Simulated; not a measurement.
System: NaCl, space group Fm-3m (No. 225), 2 atoms in the cell, hydrostatic strain +5.8%.

```xyz
2
Lattice="0.0000 2.9650 2.9650 2.9650 0.0000 2.9650 2.9650 2.9650 0.0000" Properties=species:S:1:pos:R:3 pbc="T T T"
Na    0.0000    0.0000    0.0000
Cl    2.9650    2.9650    2.9650
```

Computed with an electronic-structure code: DFT, r2SCAN, plane waves, PAW, no spin polarisation, 8×8×8 k mesh, 500 eV cutoff.

Predict the main features of the density of states.

There is a gap; over the k points computed it is 5.34 eV (direct among those points). The upper group of valence states starts about 1.5 eV under the valence-band top (which lies at −2.7 eV on this axis), with a gap beneath it; it holds about 6 electrons a cell. Within the window shown, the tallest peak of the filled states lies 0.3 eV under the valence-band top, at about 6.9 states per eV and cell.

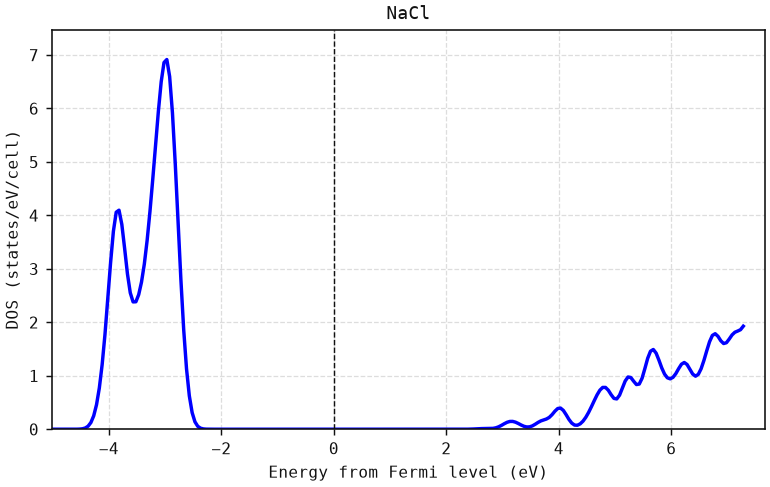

Density of states. Energies are counted from the Fermi level, put mid-gap where there is a gap. The curve is built from the levels of the k mesh with Gaussians 0.3 eV wide, which also blur the band edges.

The r2SCAN single point behind this (2 atoms in its input) took 1.3 s of wall time on 4 threads of Arm Neoverse V1. Launch command: `dft run input.yaml --threads 4 --pin off --max-ram 5529MiB --backend cpu --events-out ev --progress --plain --runs-dir out`. The host was shared, so the time is rough. The program was a development build.
